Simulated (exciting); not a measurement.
**A series of single points on TaRu**

System: TaRu (P4/mmm, 2 atoms in the cell).
Method: Kohn-Sham DFT of a periodic cell, PBE, all-electron LAPW+lo, shipped species files, no spin polarisation (exciting sodium).

The 7 runs differ only in the geometry, by an even scaling of the cell at fixed fractional positions. The structure derives from an entry of the Crystallography Open Database.

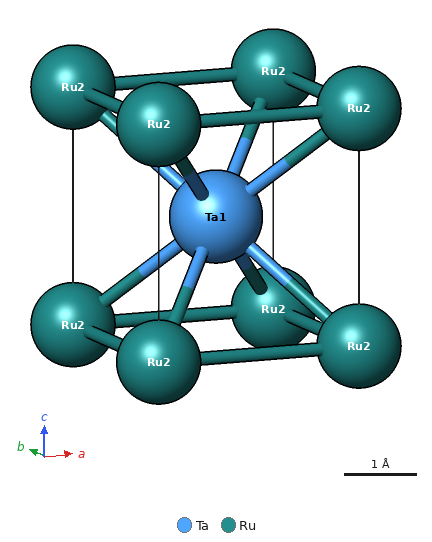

Figure 1. The structure of run 4 (ball-and-stick view of the cell of the calculation, seen slightly off an axis; atoms are numbered from 1 in the order of the input).

**Input of run 4**
```
<input>
  <title>TaRu</title>
  <structure speciespath="./" tshift="false">
    <crystal scale="1">
      <basevect>5.769333858482 0.000000000000 0.000000000000</basevect>
      <basevect>0.000000000000 5.769333858482 0.000000000000</basevect>
      <basevect>0.000000000000 0.000000000000 6.404281836357</basevect>
    </crystal>
    <species speciesfile="Ta.xml" rmt="2.3">
      <atom coord="0.500000000000 0.500000000000 0.500000000000"/>
    </species>
    <species speciesfile="Ru.xml" rmt="2.3">
      <atom coord="0.000000000000 0.000000000000 0.000000000000"/>
    </species>
  </structure>
  <groundstate do="fromscratch" ngridk="9 9 8" rgkmax="9" gmaxvr="14" lmaxapw="10" lmaxmat="10" lmaxvr="8" xctype="GGA_PBE" stype="Fermi Dirac" swidth="0.00183747" nempty="18" ValenceRelativity="iora*" epsengy="1e-05" epspot="1e-05" maxscl="60" tforce="true" outputlevel="normal"/>
</input>
```

Command:
```bash
OMP_NUM_THREADS=1 exciting_smp
```

Run 6 has the same physical settings and fractional positions; its lattice vectors (Å) are:
```
   3.093176    0.000000    0.000000
   0.000000    3.093176    0.000000
   0.000000    0.000000    3.433597
```

**Results, with one run withheld**

| run | volume per atom (Å³) | free energy per atom, from the lowest run given (meV) |
| --- | --- | --- |
| 1 | 14.846 | 82.86 |
| 2 | 15.162 | 45.73 |
| 3 | 15.478 | 21.20 |
| 4 | 15.794 | 1.95 |
| 5 | 16.110 | 0.00 |
| 6 | 16.426 | ? |
| 7 | 16.742 | 23.49 |

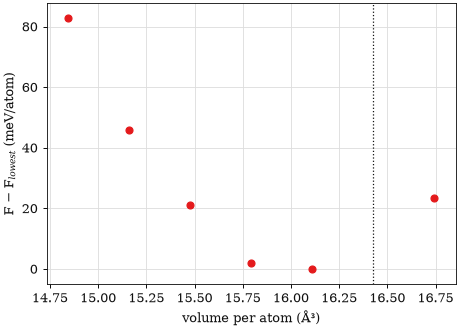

Figure 2. Free energy per atom of the runs given; the dotted line marks run 6.

Estimate the energy of run 6 from the others.

A cubic polynomial in V^(−2/3) (the Birch–Murnaghan form), fitted to the 6 runs given, misses them by at most 1.89 meV per atom. With x = V^(−2/3) − 0.15971 Å⁻², it reads F = 8.8727 + 6883.5 x + 1.134e+06 x² − 2.4709e+07 x³ (meV per atom). At run 6 it gives 5.61 meV per atom, and the run itself gives 7.49. The fit has its minimum at 16.086 Å³ per atom, where V d²F/dV² gives 292 GPa. Cell shape and fractional positions are held, so this is the stiffness under even scaling; the relaxed bulk modulus wasn't computed.

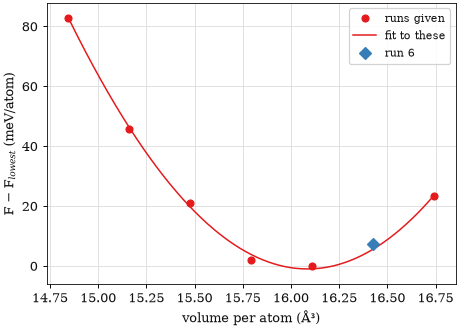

Figure 3. The fit and the withheld run.

**Some lines of the output (run 6)**
```
[...]
 Fermi energy                               :         0.49392562
 DOS at Fermi energy (states/Ha/cell)       :        72.86572548
 Absolute change in total energy   (target) :  0.185341E-04  ( 0.100000E-04)
 Total energy                               :    -20157.99766595
 DOS at Fermi energy (states/Ha/cell)       :        72.86577866
 Absolute change in total energy   (target) :  0.100825E-04  ( 0.100000E-04)
 Total energy                               :    -20157.99766108
 DOS at Fermi energy (states/Ha/cell)       :        72.86576564
 Absolute change in total energy   (target) :  0.486586E-05  ( 0.100000E-04)
 Total energy                               :    -20157.99765967
 DOS at Fermi energy (states/Ha/cell)       :        72.86576494
 Absolute change in total energy   (target) :  0.141151E-05  ( 0.100000E-04)
 Total energy                               :    -20157.99766054
 DOS at Fermi energy (states/Ha/cell)       :        72.86575998
```

Notes: Spin–orbit coupling is left out, which matters for Ta.

Wall time of the runs with 2 atoms in the input: PBE equation of state (6 runs), 1.7 to 2.1 min each; PBE single point, 1.9 min. They ran on one thread of Arm Neoverse V2. Each time covers all that its run computed. The hosts were shared with other jobs.
